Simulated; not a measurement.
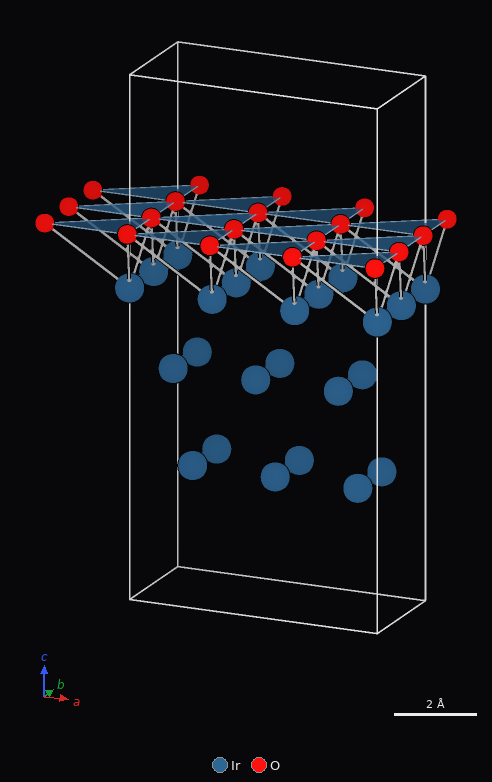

Figure 1. The starting structure (polyhedral view of the 3 × 2 repeat of the cell, with the vacuum cut short, seen slightly off an axis; polyhedra are completed across the faces of the cell). An atom can appear more than once, as a periodic image.

## Ir₃O: geometry relaxation (part 1 of 2)

Ir₃O (slab, 4 atoms in the cell), computed with DFT PBE, scalar-relativistic, plane waves, PAW, PAW set soft_1, no spin polarisation.

The structure derives from an entry of the Crystallography Open Database. The input holds or restrains some coordinates.

### Output
```
Engine: dft, aarch64-unknown-linux-gnu
Pseudopotentials: kind: paw
Pseudopotential: Ir, paw, valence charge 17, recommended cutoff 420 eV (normal), [file]
Pseudopotential: O, paw, valence charge 6, recommended cutoff 420 eV (normal), [file]
Functional definition: PBE
  parameter kappa = 0.804
  parameter beta = 0.06672455060314922
  exchange = pbe_x(kappa = kappa, mu = beta*pi^2/3)
  correlation = pbe_c(beta = beta)
Crystal: 4 atoms, lattice volume = 128.707 Å³
Basis set: ecut = 420 eV, 2521 PW (Γ), exchange–correlation on 40×40×270 points (8 copies of the dense FFT grid, shifted against one another)
Bands: 35, of which v1, the nominal top of the filled ones, is band 29 counted from 1 (28 counted from 0)
Symmetry: 2 space group operations
Space group: Cm (ITA 8), of the structure as read, at distance tolerance 5.0e-5 Å
k-points: 43 of 144 (time reversal used)
Non-local potential: Ir, projectors of the file, l = 0: 3, l = 1: 2, l = 2: 2, l = 3: 1
Non-local potential: O, projectors of the file, l = 0: 2, l = 1: 2, l = 2: 1
PAW form: soft (Blöchl's): semilocal exchange-correlation on the pseudo side does not see the compensation charge
PAW one-centre angular grid: Ir, 590 points (default); XC on 64 Gauss nodes
PAW one-centre angular grid: O, 110 points (default); XC on 64 Gauss nodes
Initial density: superposition of atomic densities (neutral atoms: chi_scale 0, normalization atom)
Initial wavefunctions: pseudopotential atomic-orbital guess
Functional: x = pbe(κ = 0.804, μ = 0.2195149727645171), c = pbe(β = 0.06672455060314922)
SCF iter   1: F=—  HF=-36375.466401 eV  |F-HF|=—  |Δ(HF+E_count)|=         —  Δρ=8.29e-2  dr2=1.78e1  ethr=3.10e-3  p=-0.000 e·Å  D=-1.07e-7 V/Å  ΔV_dip=0.00 eV  dr2_dipole=3.63e0  V_vac-E_F(+/−)=6.73/6.73 eV  ⟨swp⟩=8.7  Hψ=7359  notcnv=0
efield: sawtooth ramp at fractional position 0.8324 (placed from the atoms, in the widest stretch of the axis that holds none; the zero of the levels goes with the place), width 0.0400; the density the first Hamiltonian is built on has a dipole p = -0.000 e·Å; the dipole correction subtracts the counter field D = -1.07e-7 V/Å, which shifts the + side's vacuum level by +0.00 eV against the − side's; the planar-averaged density in the ramp window peaks in size at 1.3e-6 e/Å³
preconditioner: auto → LDOS  [metal: Δε(μ)=0.036 eV  Ē_g=7.999 eV  σ=0.100 eV  W_gap=0.20  n_scr=14 (ndim 8)  ℏωp=18.8 eV  f_vac=0.546  D(μ)=2.67/eV (n_scr^D=12)  β→1.0]
SCF iter   2: F=—  HF=-36375.769288 eV  |F-HF|=—  |Δ(HF+E_count)|=   3.03e-1  Δρ=1.25e-1  dr2=1.05e2  ethr=3.10e-3  p=-0.174 e·Å  D=-2.45e-1 V/Å  ΔV_dip=4.86 eV  dr2_dipole=4.78e1  V_vac-E_F(+/−)=8.52/3.66 eV  ⟨swp⟩=4.1  Hψ=4031  notcnv=0  defer=47  recentre
SCF iter   3: F=—  HF=-36374.115064 eV  |F-HF|=—  |Δ(HF+E_count)|=    1.65e0  Δρ=4.58e-2  dr2=1.14e1  ethr=3.10e-3  p=-0.034 e·Å  D=-4.85e-2 V/Å  ΔV_dip=0.96 eV  dr2_dipole=4.49e0  V_vac-E_F(+/−)=7.12/6.16 eV  ⟨swp⟩=4.0  Hψ=4119  notcnv=0  defer=43
SCF iter   4: F=—  HF=-36373.667051 eV  |F-HF|=—  |Δ(HF+E_count)|=   4.48e-1  Δρ=1.79e-2  dr2=1.43e0  ethr=3.10e-3  p=-0.066 e·Å  D=-9.28e-2 V/Å  ΔV_dip=1.84 eV  dr2_dipole=5.70e-1  V_vac-E_F(+/−)=7.59/5.75 eV  ⟨swp⟩=2.0  Hψ=1891  notcnv=0  defer=45
SCF iter   5: F=—  HF=-36373.605302 eV  |F-HF|=—  |Δ(HF+E_count)|=   6.17e-2  Δρ=2.19e-3  dr2=8.92e-3  ethr=2.52e-3  p=-0.084 e·Å  D=-1.18e-1 V/Å  ΔV_dip=2.33 eV  dr2_dipole=1.59e-3  V_vac-E_F(+/−)=7.77/5.43 eV  ⟨swp⟩=1.9  Hψ=1769  notcnv=0  defer=41
SCF iter   6: F=—  HF=-36373.612595 eV  |F-HF|=—  |Δ(HF+E_count)|=   7.29e-3  Δρ=1.90e-3  dr2=6.90e-3  ethr=1.56e-5  p=-0.083 e·Å  D=-1.16e-1 V/Å  ΔV_dip=2.31 eV  dr2_dipole=1.70e-3  V_vac-E_F(+/−)=7.79/5.48 eV  ⟨swp⟩=3.2  Hψ=3203  notcnv=0  defer=42
SCF iter   7: F=—  HF=-36373.611613 eV  |F-HF|=—  |Δ(HF+E_count)|=   9.81e-4  Δρ=8.57e-4  dr2=2.84e-3  ethr=1.21e-5  p=-0.083 e·Å  D=-1.17e-1 V/Å  ΔV_dip=2.32 eV  dr2_dipole=9.61e-4  V_vac-E_F(+/−)=7.81/5.49 eV  ⟨swp⟩=2.5  Hψ=2522  notcnv=0  defer=42
SCF iter   8: F=—  HF=-36373.611520 eV  |F-HF|=—  |Δ(HF+E_count)|=   9.29e-5  Δρ=1.60e-4  dr2=1.54e-4  ethr=4.98e-6  p=-0.083 e·Å  D=-1.16e-1 V/Å  ΔV_dip=2.31 eV  dr2_dipole=7.13e-5  V_vac-E_F(+/−)=7.80/5.50 eV  ⟨swp⟩=1.2  Hψ=1541  notcnv=0  defer=42
SCF iter   9: F=—  HF=-36373.611526 eV  |F-HF|=—  |Δ(HF+E_count)|=   5.42e-6  Δρ=8.10e-5  dr2=2.67e-5  ethr=2.70e-7  p=-0.083 e·Å  D=-1.16e-1 V/Å  ΔV_dip=2.31 eV  dr2_dipole=9.81e-6  V_vac-E_F(+/−)=7.81/5.50 eV  ⟨swp⟩=1.8  Hψ=1889  notcnv=0  defer=42
SCF iter  10: F=-36373.611523 eV  HF=-36373.611526 eV  |F-HF|=3.01e-6  |Δ(HF+E_count)|=   2.13e-7  Δρ=3.24e-5  dr2=3.02e-6  ethr=2.74e-8  p=-0.083 e·Å  D=-1.17e-1 V/Å  ΔV_dip=2.31 eV  dr2_dipole=5.54e-7  V_vac-E_F(+/−)=7.81/5.50 eV  ⟨swp⟩=13.1  Hψ=7605  notcnv=0
SCF 1 converged in 10 iterations: F = -36373.611523 eV  dr2 = 3.02e-6
  greatest PAW one-centre occupation: 1.000 electrons in one spin orbital (limit 2), on the Ir atom at site 2 (counted from 0), in its partial waves of l = 0
relax step   1: F+E_penalty+E_count = -36373.61152257 eV  Δ(F+E_penalty+E_count) = +0.000e0 eV  max|allowed force component| = 4.733e-1 eV/Å  Δτ_max = 0.0000 Å  (10 SCF iters, dr2 threshold 1.56e-5 eV, accepted)
Initial density: handed on by an earlier stage of this run
Initial wavefunctions: those handed on with the density
iter 1 solved again at ethr=1.26e-5 eV; its pass at ethr=3.10e-3 eV (dr2=7.19e-3 eV) is discarded
SCF iter   1: F=—  HF=-36373.616461 eV  |F-HF|=—  |Δ(HF+E_count)|=         —  Δρ=1.52e-3  dr2=6.98e-3  ethr=1.26e-5  p=-0.083 e·Å  D=-1.17e-1 V/Å  ΔV_dip=2.31 eV  dr2_dipole=2.16e-3  V_vac-E_F(+/−)=7.81/5.49 eV  ⟨swp⟩=2.0  Hψ=4286  notcnv=0  defer=31
efield: sawtooth ramp at fractional position 0.8324 (handed on by an earlier solve), width 0.0400; the density the first Hamiltonian is built on has a dipole p = -0.083 e·Å; the dipole correction subtracts the counter field D = -1.17e-1 V/Å, which shifts the + side's vacuum level by +2.31 eV against the − side's; the planar-averaged density in the ramp window peaks in size at 1.4e-6 e/Å³
preconditioner: auto → LDOS  [metal: Δε(μ)=0.037 eV  Ē_g=7.582 eV  σ=0.100 eV  W_gap=0.21  n_scr=14 (ndim 8)  ℏωp=18.8 eV  f_vac=0.552  D(μ)=4.37/eV (n_scr^D=14)  β→1.0]
SCF iter   2: F=—  HF=-36373.615913 eV  |F-HF|=—  |Δ(HF+E_count)|=   5.49e-4  Δρ=5.67e-4  dr2=7.15e-4  ethr=1.23e-5  p=-0.081 e·Å  D=-1.14e-1 V/Å  ΔV_dip=2.26 eV  dr2_dipole=2.62e-4  V_vac-E_F(+/−)=7.76/5.50 eV  ⟨swp⟩=2.0  Hψ=2177  notcnv=0  defer=31
SCF iter   3: F=—  HF=-36373.615917 eV  |F-HF|=—  |Δ(HF+E_count)|=   3.86e-6  Δρ=2.10e-4  dr2=9.10e-5  ethr=1.25e-6  p=-0.081 e·Å  D=-1.14e-1 V/Å  ΔV_dip=2.27 eV  dr2_dipole=3.66e-6  V_vac-E_F(+/−)=7.76/5.49 eV  ⟨swp⟩=1.6  Hψ=1668  notcnv=0  defer=31
SCF iter   4: F=—  HF=-36373.615928 eV  |F-HF|=—  |Δ(HF+E_count)|=   1.12e-5  Δρ=1.08e-4  dr2=3.08e-5  ethr=2.46e-8  p=-0.081 e·Å  D=-1.14e-1 V/Å  ΔV_dip=2.26 eV  dr2_dipole=1.09e-5  V_vac-E_F(+/−)=7.75/5.49 eV  ⟨swp⟩=12.1  Hψ=8052  notcnv=0
SCF iter   5: F=-36373.615930 eV  HF=-36373.615933 eV  |F-HF|=2.39e-6  |Δ(HF+E_count)|=   5.01e-6  Δρ=4.56e-5  dr2=5.00e-6  ethr=2.46e-8  p=-0.081 e·Å  D=-1.14e-1 V/Å  ΔV_dip=2.26 eV  dr2_dipole=7.44e-7  V_vac-E_F(+/−)=7.75/5.49 eV  ⟨swp⟩=8.5  Hψ=6730  notcnv=0
SCF 2 converged in 5 iterations: F = -36373.615930 eV  dr2 = 5.00e-6
relax step   2: F+E_penalty+E_count = -36373.61593039 eV  Δ(F+E_penalty+E_count) = -4.408e-3 eV  max|allowed force component| = 1.495e-1 eV/Å  Δτ_max = 0.0140 Å  (5 SCF iters, dr2 threshold 1.40e-5 eV, accepted)
SCF iter   1: F=—  HF=-36373.616497 eV  |F-HF|=—  |Δ(HF+E_count)|=         —  Δρ=7.00e-4  dr2=1.56e-3  ethr=2.50e-5  p=-0.081 e·Å  D=-1.14e-1 V/Å  ΔV_dip=2.26 eV  dr2_dipole=5.01e-4  V_vac-E_F(+/−)=7.75/5.49 eV  ⟨swp⟩=1.4  Hψ=2290  notcnv=0  defer=2
efield: sawtooth ramp at fractional position 0.8324 (handed on by an earlier solve), width 0.0400; the density the first Hamiltonian is built on has a dipole p = -0.081 e·Å; the dipole correction subtracts the counter field D = -1.14e-1 V/Å, which shifts the + side's vacuum level by +2.26 eV against the − side's; the planar-averaged density in the ramp window peaks in size at 1.3e-6 e/Å³
preconditioner: auto → LDOS  [metal: Δε(μ)=0.043 eV  Ē_g=7.596 eV  σ=0.100 eV  W_gap=0.24  n_scr=14 (ndim 8)  ℏωp=18.8 eV  f_vac=0.552  D(μ)=4.34/eV (n_scr^D=14)  β→1.0]
SCF iter   2: F=—  HF=-36373.616386 eV  |F-HF|=—  |Δ(HF+E_count)|=   1.11e-4  Δρ=2.70e-4  dr2=2.05e-4  ethr=2.74e-6  p=-0.080 e·Å  D=-1.12e-1 V/Å  ΔV_dip=2.23 eV  dr2_dipole=7.68e-5  V_vac-E_F(+/−)=7.73/5.49 eV  ⟨swp⟩=2.0  Hψ=2494  notcnv=0  defer=2
SCF iter   3: F=—  HF=-36373.616394 eV  |F-HF|=—  |Δ(HF+E_count)|=   7.56e-6  Δρ=9.27e-5  dr2=2.38e-5  ethr=3.60e-7  p=-0.080 e·Å  D=-1.13e-1 V/Å  ΔV_dip=2.23 eV  dr2_dipole=3.49e-7  V_vac-E_F(+/−)=7.73/5.49 eV  ⟨swp⟩=2.1  Hψ=2163  notcnv=0  defer=2
SCF iter   4: F=—  HF=-36373.616397 eV  |F-HF|=—  |Δ(HF+E_count)|=   3.06e-6  Δρ=7.53e-5  dr2=1.67e-5  ethr=4.17e-8  p=-0.080 e·Å  D=-1.12e-1 V/Å  ΔV_dip=2.23 eV  dr2_dipole=2.20e-6  V_vac-E_F(+/−)=7.73/5.49 eV  ⟨swp⟩=2.7  Hψ=2468  notcnv=0  defer=2
SCF iter   5: F=—  HF=-36373.616397 eV  |F-HF|=—  |Δ(HF+E_count)|=   2.40e-7  Δρ=2.67e-5  dr2=2.40e-6  ethr=2.93e-8  p=-0.080 e·Å  D=-1.12e-1 V/Å  ΔV_dip=2.23 eV  dr2_dipole=7.91e-7  V_vac-E_F(+/−)=7.72/5.49 eV  ⟨swp⟩=2.6  Hψ=2290  notcnv=0  defer=2
SCF iter   6: F=-36373.616398 eV  HF=-36373.616398 eV  |F-HF|=1.06e-7  |Δ(HF+E_count)|=   1.34e-6  Δρ=8.76e-6  dr2=2.74e-7  ethr=2.45e-9  p=-0.080 e·Å  D=-1.12e-1 V/Å  ΔV_dip=2.23 eV  dr2_dipole=3.93e-8  V_vac-E_F(+/−)=7.72/5.49 eV  ⟨swp⟩=10.7  Hψ=6889  notcnv=0
SCF 3 converged in 6 iterations: F = -36373.616398 eV  dr2 = 2.74e-7
relax step   3: F+E_penalty+E_count = -36373.61639841 eV  Δ(F+E_penalty+E_count) = -4.680e-4 eV  max|allowed force component| = 4.692e-3 eV/Å  Δτ_max = 0.0064 Å  (6 SCF iters, dr2 threshold 1.40e-6 eV, accepted)
iter 1 solved again at ethr=5.10e-10 eV; its pass at ethr=3.10e-3 eV (dr2=2.91e-7 eV) is discarded
SCF iter   1: F=—  HF=-36373.616399 eV  |F-HF|=—  |Δ(HF+E_count)|=         —  Δρ=8.95e-6  dr2=2.91e-7  ethr=5.10e-10  p=-0.080 e·Å  D=-1.12e-1 V/Å  ΔV_dip=2.23 eV  dr2_dipole=4.52e-8  V_vac-E_F(+/−)=7.72/5.49 eV  ⟨swp⟩=1.0  Hψ=4043  notcnv=0
efield: sawtooth ramp at fractional position 0.8324 (handed on by an earlier solve), width 0.0400; the density the first Hamiltonian is built on has a dipole p = -0.080 e·Å; the dipole correction subtracts the counter field D = -1.12e-1 V/Å, which shifts the + side's vacuum level by +2.23 eV against the − side's; the planar-averaged density in the ramp window peaks in size at 1.2e-6 e/Å³
preconditioner: auto → LDOS  [metal: Δε(μ)=0.042 eV  Ē_g=7.597 eV  σ=0.100 eV  W_gap=0.24  n_scr=14 (ndim 8)  ℏωp=18.8 eV  f_vac=0.552  D(μ)=4.31/eV (n_scr^D=14)  β→1.0]
SCF iter   2: F=—  HF=-36373.616399 eV  |F-HF|=—  |Δ(HF+E_count)|=   2.17e-7  Δρ=6.16e-6  dr2=1.44e-7  ethr=5.10e-10  p=-0.080 e·Å  D=-1.12e-1 V/Å  ΔV_dip=2.23 eV  dr2_dipole=1.64e-8  V_vac-E_F(+/−)=7.72/5.49 eV  ⟨swp⟩=2.0  Hψ=2103  notcnv=0
SCF iter   3: F=-36373.616399 eV  HF=-36373.616399 eV  |F-HF|=2.79e-8  |Δ(HF+E_count)|=   2.87e-9  Δρ=3.07e-6  dr2=4.49e-8  ethr=1.75e-10  p=-0.080 e·Å  D=-1.12e-1 V/Å  ΔV_dip=2.23 eV  dr2_dipole=4.31e-9  V_vac-E_F(+/−)=7.72/5.49 eV  ⟨swp⟩=7.9  Hψ=6535  notcnv=0
SCF 4 converged in 3 iterations: F = -36373.616399 eV  dr2 = 4.49e-8
relax step   4: F+E_penalty+E_count = -36373.61639864 eV  Δ(F+E_penalty+E_count) = -2.335e-7 eV  max|allowed force component| = 4.801e-3 eV/Å  Δτ_max = 0.0000 Å  (3 SCF iters, accepted)
```

The PBE relaxation behind this (4 atoms in its input) took 78 s on one thread of Arm Neoverse V1, with a peak memory of 0.42 GiB. The command was `dft run input.yaml --threads 1 --pin off --max-ram 3072MiB --backend cpu --events-out ev --progress --plain --runs-dir out`. The host was shared, so the time is rough. The program was a development build.
